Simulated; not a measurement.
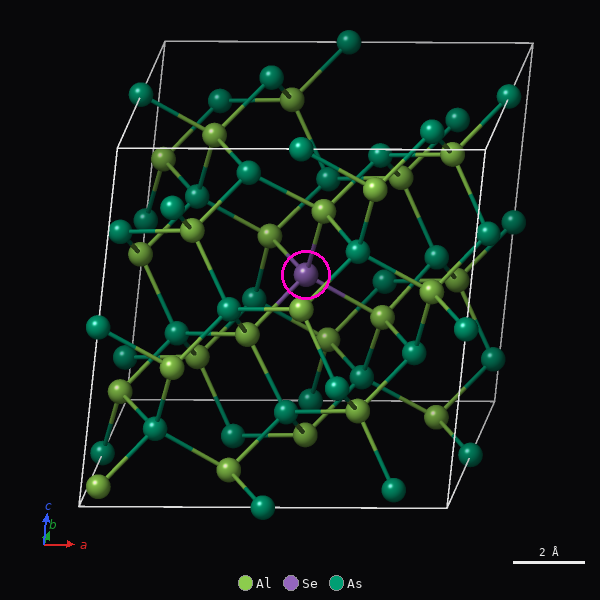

Crystal structure, ball-and-stick style, seen from a general direction. Lines trace the edges of the supercell. The host is AlAs, in a cell of 48 sites, and the cell carries a charge of -1. A ring marks the defect's site.

Question: Identify the point defect.

Answer: Selenium on an arsenic site (a substitutional impurity). It is bonded to four Al in a tetrahedral arrangement at about 2.6 Å.

The atoms were relaxed in the host's cell with DFT PBE, scalar-relativistic, plane waves, PAW.

A run of the PBE relaxation behind this (48 atoms in its input) took 3.7 min on 4 threads of Arm Neoverse N1, with a peak memory of 3 GiB. The machine was shared, so the time is rough. The program was a development build.
